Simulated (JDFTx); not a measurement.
Run report: Fe, wannier calculation

- system: Fe (P-1, 1 atom in the cell)
- method: Kohn-Sham DFT of a periodic cell, PBEsol, PseudoDojo-SR-PBEsol-0.4.1-standard, no spin polarisation (JDFTx 1.7.0 (patched build))

The structure derives from an entry of the Crystallography Open Database. The run did not end well.

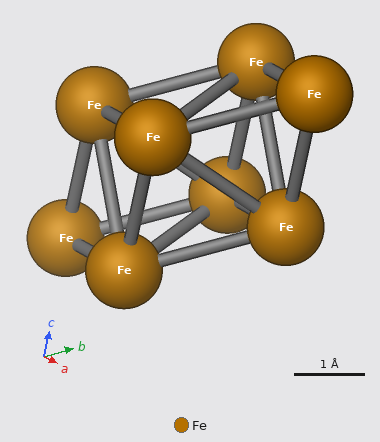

The structure as given in the input (ball-and-stick view of the reduced cell, seen slightly off an axis). An atom can appear more than once, as a periodic image. Near neighbours in the periodic cell (some may lie outside the picture): Fe has 12 Fe at 2.46 to 2.53 Å.

### Input
```
lattice \
    0.0466085453     3.3436652478     3.3849952400 \
    3.2887190607     0.0143236138     3.3623340033 \
    3.3425747813     3.3748597128    -0.0270063784
coords-type Lattice
ion Fe     0.0000000000     0.0000000000     0.0000000000 1

ion-species pseudo/Fe.upf
elec-cutoff 45 270
elec-ex-corr gga-PBEsol
kpoint-folding 5 5 5
elec-smearing Fermi 0.0055123983
elec-n-bands 25
forces-output-coords Cartesian

wannier-initial-state run.$VAR
wannier-dump-name wannier.$VAR
wannier localizationMeasure FiniteDifference addAtomicOrbitals yes ignorePtillGroup 12 projectionThresholds 0.1 0.9 saveWfnsRealSpace no
wannier-minimize nIterations 1000 energyDiffThreshold 1e-6
```

Machine: 1 thread of Arm Neoverse V2, 24 GiB of memory available, shared host.

Command:
```bash
wannier -c 1 -i wannier.in -o wannier.out
```

### What the program printed
```
*************** JDFTx 1.7.0 (patched build) ***************

Input parsed successfully to the following command list (including defaults):
[... the input with its defaults ...]

---------- Setting up symmetries ----------

Non-trivial transmission matrix:
[   1   1  -1  ]
[  -1   0   0  ]
[   0   0   1  ]
with reduced lattice vectors:
[     -3.297057      0.046609      3.338387  ]
[      3.274395      3.288719      0.073615  ]
[     -0.032285      3.342575     -3.369581  ]

Found 2 point-group symmetries of the bravais lattice
Found 2 space-group symmetries with basis
Applied RMS atom displacement 0 bohrs to make symmetries exact.

---------- Initializing the Grid ----------
R =
[    0.0466085      3.34367        3.385  ]
[      3.28872    0.0143236      3.36233  ]
[      3.34257      3.37486   -0.0270064  ]
unit cell volume = 74.7549
G =
[  -0.953787   0.967773   0.940864  ]
[   0.952096  -0.951103   0.922503  ]
[   0.928849   0.926165  -0.924194  ]
Minimum fftbox size, Smin = [  36  36  36  ]
Chosen fftbox size, S = [  36  36  36  ]

---------- Initializing tighter grid for wavefunction operations ----------
R =
[    0.0466085      3.34367        3.385  ]
[      3.28872    0.0143236      3.36233  ]
[      3.34257      3.37486   -0.0270064  ]
unit cell volume = 74.7549
G =
[  -0.953787   0.967773   0.940864  ]
[   0.952096  -0.951103   0.922503  ]
[   0.928849   0.926165  -0.924194  ]
Minimum fftbox size, Smin = [  32  32  32  ]
Chosen fftbox size, S = [  32  32  32  ]

---------- Exchange Correlation functional ----------
Initalized PBEsol GGA exchange.
Initalized PBEsol GGA correlation.

---------- Setting up pseudopotentials ----------
Width of ionic core gaussian charges (only for fluid interactions / plotting) set to 0

Reading pseudopotential file 'pseudo/Fe.upf':
  'Fe' pseudopotential, 'PBESOL' functional
  Generated using ONCVPSP code by D. R. Hamann
  16 valence electrons, 4 orbitals, 6 projectors, 1001 radial grid points, with lMax = 2
    3S    l: 0   occupation:  2.0   eigenvalue: -3.445850
    3P    l: 1   occupation:  6.0   eigenvalue: -2.202177
    3D    l: 2   occupation:  6.0   eigenvalue: -0.276701
    4S    l: 0   occupation:  2.0   eigenvalue: -0.195171
  Core radius for overlap checks: 1.56 bohrs.

Initialized 1 species with 1 total atoms.

Folded 1 k-points by 5x5x5 to 125 k-points.

---------- Setting up k-points, bands, fillings ----------
Reduced to 63 k-points under symmetry.
Computing the number of bands and number of electrons
Reading initial fillings from 'run.fillings'.
nElectrons:  16.000000   nBands: 25   nStates: 63

----- Setting up reduced wavefunction bases (one per k-point) -----
average nbasis = 1077.368 , ideal nbasis = 1077.836

---------- Setting up ewald sum ----------
Optimum gaussian width for ewald sums = 1.704993 bohr.
Real space sum over 2197 unit cells with max indices [  6  6  6  ]
Reciprocal space sum over 2197 terms with max indices [  6  6  6  ]

---------- Allocating electronic variables ----------
Reading eigenvalues from 'run.eigenvals'.
Initializing wave functions:  reading from 'run.wfns'

----- Initializing Supercell corresponding to k-point mesh -----
Lattice vector linear combinations in supercell:
[   5   0   0  ]
[   0   5   0  ]
[   0   0   5  ]
Supercell lattice vectors:
[  0.233043  16.7183  16.925  ]
[  16.4436  0.0716181  16.8117  ]
[  16.7129  16.8743  -0.135032  ]

---------- Initializing Wannier Function solver ----------

Adding atomic orbitals as trial orbitals (ignoring semicore orbitals):
  Added 6 orbitals each for 1 Fe atoms.
  Ignored 1 semicore bands overall.
  Ignored 3 outer-p bands overall.

---------- Initializing supercell grid for Wannier functions ----------
Setting up finite difference formula on k-mesh ... found a 12 neighbour formula.
nbasis = 1745 for k = [   0.000   0.000   0.000  ]

Computing initial overlaps ... done.
WannierMinimize: Iter:   0  Omega:  1.924443026886585e+01  |grad|_K:  3.540e-01
WannierMinimize: Iter:   1  Omega:  1.913704151822996e+01  |grad|_K:  2.702e-01  alpha:  1.000e+00  linmin: -9.340e-01
WannierMinimize: Iter:   2  Omega:  1.905139109885662e+01  |grad|_K:  2.154e-01  alpha:  2.236e-01  linmin: -9.826e-01
WannierMinimize: Iter:   3  Omega:  1.902123961593948e+01  |grad|_K:  1.971e-01  alpha:  7.770e-02  linmin: -9.401e-01
WannierMinimize: Iter:   4  Omega:  1.899573599470320e+01  |grad|_K:  1.780e-01  alpha:  7.105e-02  linmin: -9.805e-01
WannierMinimize: Iter:   5  Omega:  1.897928285613596e+01  |grad|_K:  1.657e-01  alpha:  5.680e-02  linmin: -9.622e-01
WannierMinimize: Iter:   6  Omega:  1.896602382204360e+01  |grad|_K:  1.549e-01  alpha:  5.091e-02  linmin: -9.613e-01
WannierMinimize: Iter:   7  Omega:  1.895575994909431e+01  |grad|_K:  1.468e-01  alpha:  4.603e-02  linmin: -9.509e-01
WannierMinimize: Iter:   8  Omega:  1.894972058709746e+01  |grad|_K:  1.751e-01  alpha:  2.635e-02  linmin: -6.453e-01
WannierMinimize: Iter:   9  Omega:  1.894472067045877e+01  |grad|_K:  1.754e-01  alpha:  3.524e-02  linmin: -7.473e-01
[... 14 further cycles ...]
WannierMinimize: Iter:  24  Omega:  1.889648862743406e+01  |grad|_K:  1.341e-01  alpha:  1.419e-02  linmin: -5.762e-01
WannierMinimize: Iter:  25  Omega:  1.889520541165637e+01  |grad|_K:  3.279e-01  alpha:  1.620e-02  linmin: -2.216e-01
WannierMinimize: Iter:  26  Omega:  1.889368689116182e+01  |grad|_K:  3.260e+00  alpha:  1.248e-02  linmin: -6.391e-03
WannierMinimize: Iter:  27  Omega:  1.889345498838834e+01  |grad|_K:  4.784e+00  alpha:  5.347e-03  linmin: -1.247e-02
WannierMinimize: Iter:  28  Omega:  1.889306685317817e+01  |grad|_K:  2.366e+01  alpha:  1.152e-02  linmin:  3.467e-03
WannierMinimize: Iter:  29  Omega:  1.889302746186496e+01  |grad|_K:  3.515e+01  alpha:  9.539e-03  linmin: -1.917e-03
WannierMinimize: Iter:  30  Omega:  1.889302744322208e+01  |grad|_K:  3.516e+01  alpha:  1.949e-07  linmin: -2.324e-03
WannierMinimize: Iter:  31  Omega:  1.889299927373753e+01  |grad|_K:  4.796e+01  alpha:  1.270e-03  linmin: -1.037e-03
WannierMinimize: Iter:  32  Omega:  1.889299919304696e+01  |grad|_K:  4.807e+01  alpha:  4.268e-04  linmin: -8.733e-04
WannierMinimize: Iter:  33  Omega:  1.889299919304696e+01  |grad|_K:  4.807e+01
WannierMinimize: Ended unconverged: the gradient foretells a decrease by 1.2e+03. (Stopping)

Optimum spread:
	Omega:  1.889299919304687e+01
	OmegaI: 1.724819494459285e+01

Centers in lattice coords:
	[ -8.25172e-05 -0.000154537 0.000418769 ] spread: 8.24209 bohr^2
	[ -1.1731e-07 8.27953e-08 -1.21737e-07 ] spread: 2.05663 bohr^2
	[ 7.48091e-07 5.36223e-07 -5.03372e-07 ] spread: 2.0592 bohr^2
	[ -4.68981e-08 -4.42988e-07 4.24987e-07 ] spread: 2.27053 bohr^2
	[ 8.5158e-07 2.87145e-07 -7.59474e-07 ] spread: 2.06573 bohr^2
	[ -7.05941e-08 2.56747e-07 -1.07088e-07 ] spread: 2.19882 bohr^2
Dumping 'wannier.mlwfH' ... done. Relative discarded imaginary part: 2.019676e-04
Done!
```

### Outcome

| quantity | value |
| --- | --- |
| outcome | not converged |
| space group (tolerance 0.01 Å) | P-1 (2) |
| wall time | 1.8 s |
| peak memory | 0.07 GiB |

### Diagnosis

The run did not converge. Its last values aren't those of a finished run. Further notes kept with the run: WannierMinimize: none of the convergence criteria satisfied. Points of doubt noted for this run: coarse mesh; may be a local minimum.
